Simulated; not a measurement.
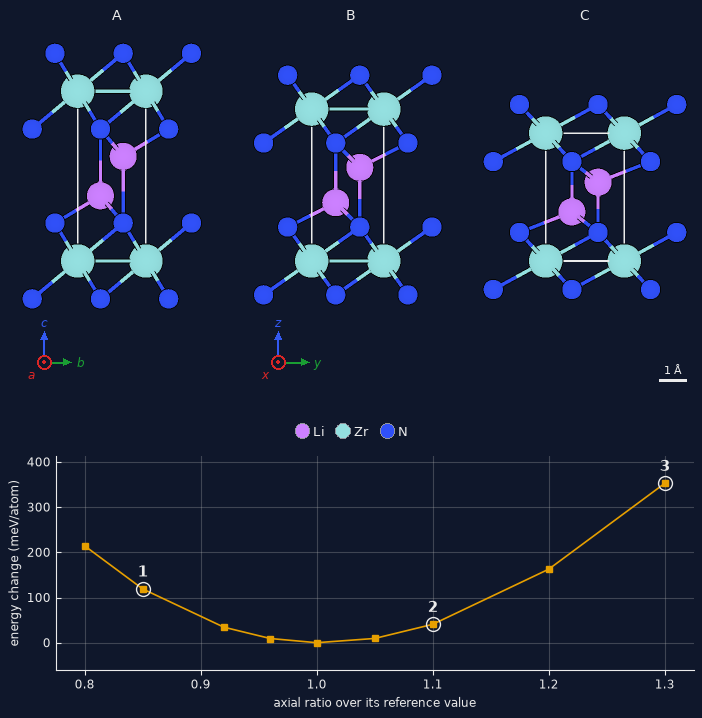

Energy scan for solid Li₂ZrN₂ (P-3m1), in which the ratio of the cell's length along z to its lengths across, counted as 1 for the reference, is changed at fixed volume (a c/a path), with the atoms kept at their fractional coordinates. x, y and z are the Cartesian axes of the input. The frames are shuffled; the numbered points of the plot belong to them. The picture is a ball-and-stick view of the cell of the calculation, seen along the a axis.

All numbers below come from DFT LDA, scalar-relativistic, plane waves, PAW. (plane-wave cutoff 420 eV; k-point mesh 12 × 12 × 6; occupations gaussian; smearing width 0.05 eV; no spin polarisation). Energies (free energies at the smearing named) are counted from the cell as listed in its source, which wasn't relaxed.

> Match the frames to the points.

Point 1 is frame C (the relative ratio 0.85, 119 meV/atom); 2 is frame B (the relative ratio 1.10, 41 meV/atom); 3 is frame A (the relative ratio 1.30, 353 meV/atom). Of the computed points the lowest is at the relative ratio 1.00, 0 meV/atom. The end points stand at 214 meV/atom (0.80) and 353 meV/atom (1.30). The unrelaxed reference is under a pressure of −7.3 GPa. The distortion keeps the space group P-3m1. At the relative ratio 1.30 the cell of the drawing goes a 3.278 → 3.004 Å, b 3.278 → 3.004 Å, c 5.434 → 6.472 Å. The band gap on the mesh, 1.66 eV in the reference, closes at 1.30.

Time and hardware: 9 of the runs behind this (LDA single point; inputs of 5 atoms) took 2.9 to 4.3 s of wall time each (median 3 s), on one thread (processor not recorded). The program was a development build.
